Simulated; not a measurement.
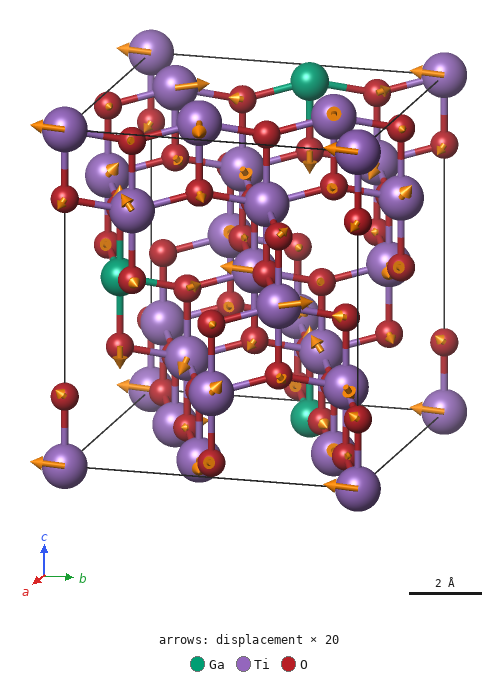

A relaxation of a defect cell of composition Ti₉GaO₂₀. The starting structure is drawn; orange arrows show the displacements, 20 times their true length.

The picture is a ball-and-stick view of the conventional cell (2 times the calculation's cell), seen slightly off an axis. Lengths and directions refer to the drawn axes.

These are results of DFT PBE, scalar-relativistic, plane waves, PAW, not measurements. Set-up: plane-wave cutoff 420 eV; k-point mesh 2 × 2 × 2; occupations gaussian; smearing width 0.02 eV; mesh shifted by (0.5, 0.5, 0.5); collinear spin; atoms relaxed in a fixed cell; force threshold 0.03 eV/Å; at most 40 steps.

> Describe the change and its energy.

The largest moves, 0.049 Å, are those of Ti atoms. Largest moves by element: Ti 0.049 Å, O 0.033 Å. Ga stays in place. The cell doesn't change. Among the contacts that change: O–Ti 1.946 → 1.879 Å, O–Ti 1.946 → 1.991 Å, Ga–O 2.002 → 2.036 Å, O–Ti 2.002 → 2.029 Å. Bond angles that change, for instance: O–Ti–O 180.0° → 177.9°. After 6 geometry steps the energy has fallen by 0.106 eV per cell of the calculation. The largest force component goes from 0.83 to 0.0053 eV/Å.

Limits of the set-up: the k-point mesh may be coarse for a cell with partly filled bands; the periodic images lie only 7.7 Å apart, so the values are limited by the cell's size.

The PBE relaxation behind this (30 atoms in its input) took 1.7 min on 8 threads of Arm Neoverse V1, with a peak memory of 1.8 GiB. Command: `dft run input.yaml --threads 8 --pin off --max-ram 16384MiB --backend cpu --events-out ev --progress --plain --runs-dir out`. The host was shared, and the program was a development build.
